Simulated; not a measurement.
TiS (space group P-6m2, No. 187). Coordinates: coordinates from a relaxation at fixed volume with the program, DFT PBE, scalar-relativistic, plane waves, PAW.

```
Ti S
1.0
     3.30546    0.00000    0.00000
    -1.65273    2.86261    0.00000
     0.00000    0.00000    3.24085
Ti S
1 1
Direct
  0.66667 0.33333 0.00000
  0.00000 0.00000 0.50000
```

Bonds are taken as S–Ti below 2.8 Å; no other contact counts. The graph is simplified in the usual way: terminal and isolated atoms are pruned, two-connected atoms become edges.

Derive the underlying net.

The result is a uninodal 6-connected, three-periodic net: Ti and S are 6-connected nodes. It is the acs net, known from WC. It is a single net, without interpenetration.

```csv
node,links,point symbol,coordination sequence
Ti and S,6,4⁹·6⁶,6 20 42 74
```

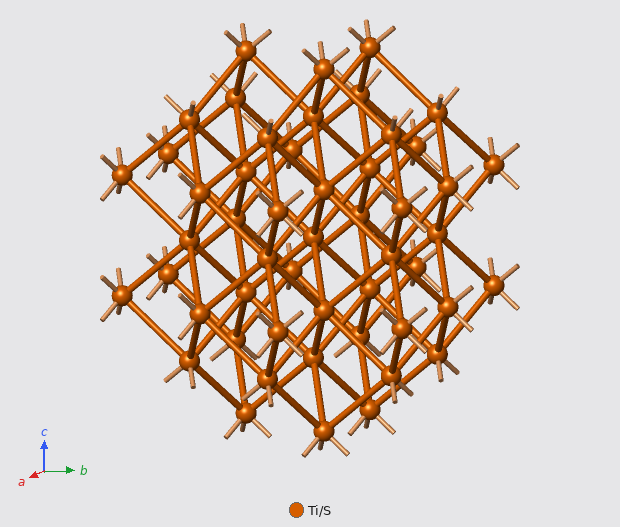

Nodes are coloured by topological kind. Edges to nodes outside the piece are drawn as stubs.

Timing: the PBE fixed-volume relaxation behind this (2 atoms in its input) needed 38 s of wall time on one thread of Arm Neoverse V1. The host was shared, and the program was a development build.
